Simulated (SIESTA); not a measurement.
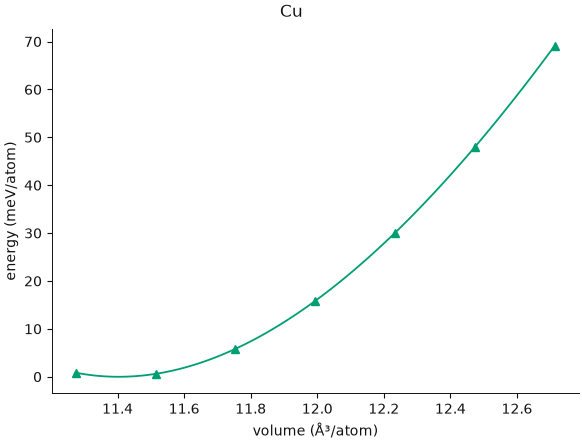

The figure shows the energy against volume for Cu, space group Cmcm (No. 63).

Cell as given: a = 4.159 Å, b = 4.159 Å, c = 2.475 Å, α = 90.00°, β = 90.00°, γ = 145.93°; 2 atoms.

Method: DFT in numerical atomic orbitals with pseudopotentials, no spin polarisation; energies at scaled volumes of the given cell, shape and fractions fixed, counted from the fit's minimum, third-order Birch-Murnaghan fit (SIESTA 5.4.2). Level: LDA.

```tsv
setting	value
k mesh	11×11×11
occupations	Fermi–Dirac
smearing width	0.05 eV
potentials	PseudoDojo 0.4 standard, converted to PSML, two zetas on semicore shells
program settings	basis DZP, mesh cutoff 800 Ry
```

This calculation gives: equilibrium volume 11.40 Å³/atom and bulk modulus 184 GPa.

Now the level changes from LDA to PBEsol. What happens?

The equilibrium volume rises from 11.40 to 11.85 Å³/atom (+3.9 %) and the bulk modulus falls from 184 to 160 GPa (−13 %).

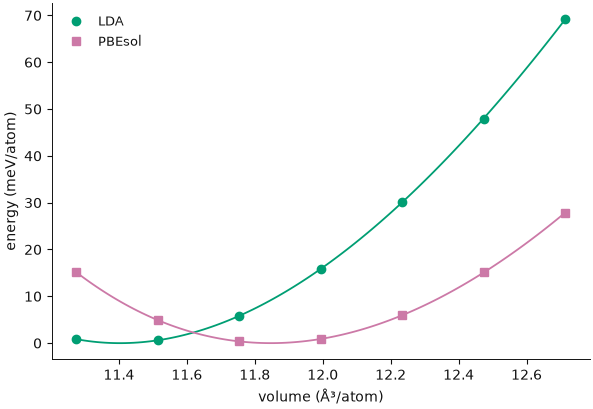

The two results together.

For both, limits of the calculation: mulliken charges mean little with such far-reaching orbitals; short basis over semicore shells; the atomic fractions, and in a volume scan the shape, are frozen while scaling, which makes layered, chain and framework solids too stiff.

V0 and the bulk modulus come from third-order Birch–Murnaghan fits.

Wall-clock times with 2 atoms in the input: LDA single point (7 runs), 56 to 73 s each; PBEsol single point (7 runs), 80 s to 1.8 min each; LDA equation of state, 7.5 min; PBEsol equation of state, 11 min. They ran on one thread of AMD EPYC 9R45 (Zen 5) or Arm Neoverse V2. This isn't a like-for-like benchmark. The hosts were shared with other jobs.
